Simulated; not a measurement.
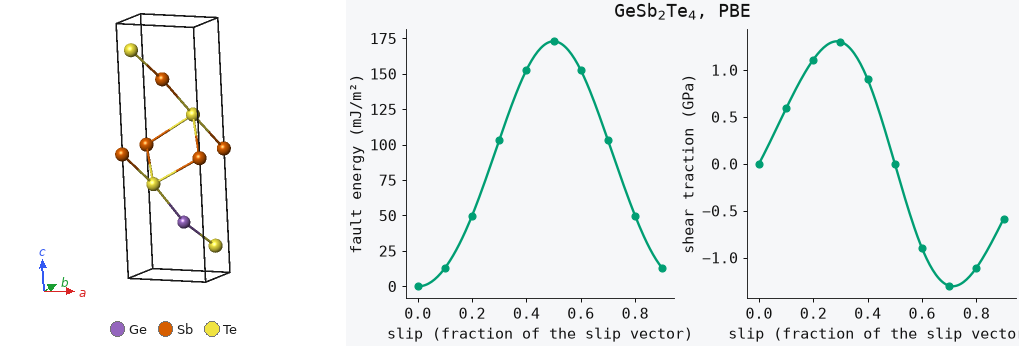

Plotted: fault energy and shear traction against slip for GeSb₂Te₄, space group R3m (No. 160). The cell is drawn beside the plot.

Structure:
```xyz
7
Lattice="-4.2977 0.0000 0.0000 -2.1489 -3.7219 0.0000 2.1489 1.2406 14.1303" Properties=species:S:1:pos:R:3 pbc="T T T"
Ge   -3.2371   -1.8690    2.9297
Sb   -1.0883   -0.6283   10.8994
Sb   -5.3860   -3.1096    6.8767
Te   -5.3860   -3.1096    1.5205
Te    1.0606    0.6123   12.6098
Te   -3.2371   -1.8690    8.8510
Te   -1.0883   -0.6283    5.1306
```

Calculation: rigid slide of a crystal across a plane by tilting cell vector c, one fault a cell, unrelaxed, by plane-wave density functional theory with PAW datasets, free energies less that of the undisturbed cell; scalar-relativistic. Level: PBE, no spin polarisation.

- wave cutoff: 420 eV
- k mesh: 9×9×3
- occupations: Gaussian
- smearing width: 0.03 eV
- k shift: (0, 0, 0) (mesh steps)
- start: relaxed
- height of the cut: 0 (fraction of cell vector c)
- slip vector: (1, 0) (multiples of cell vectors a and b)

The points at slip 0.6, 0.7, 0.8 and 0.9 follow from computed ones by symmetry.

How high is the barrier to slip, and is there a metastable fault?

The highest fault energy among the points, a lower bound to the barrier to rigid slip along this vector, is 173 mJ/m² at slip 0.5; no local minimum, hence no metastable fault, shows among the points.

Read off the course of the shear traction.

It goes from 0.00 GPa at slip 0.0 to −0.59 GPa at 0.9, not monotonically, with a high of 1.30 GPa at 0.3 and a low of −1.30 GPa at 0.7.

Limits of the calculation: odd k mesh can miss points on the zone edge.

Timing: 6 of the runs behind this (PBE single point; inputs of 7 atoms) took 20 to 37 s of wall time each (median 33 s), on 2 threads of Intel Xeon 6975P-C (Granite Rapids). Launch command: `dft run input.yaml --threads 2 --pin off --max-ram 5120MiB --backend cpu --events-out ev --progress --plain --runs-dir out`. The hosts were shared with other jobs. The program was a development build.
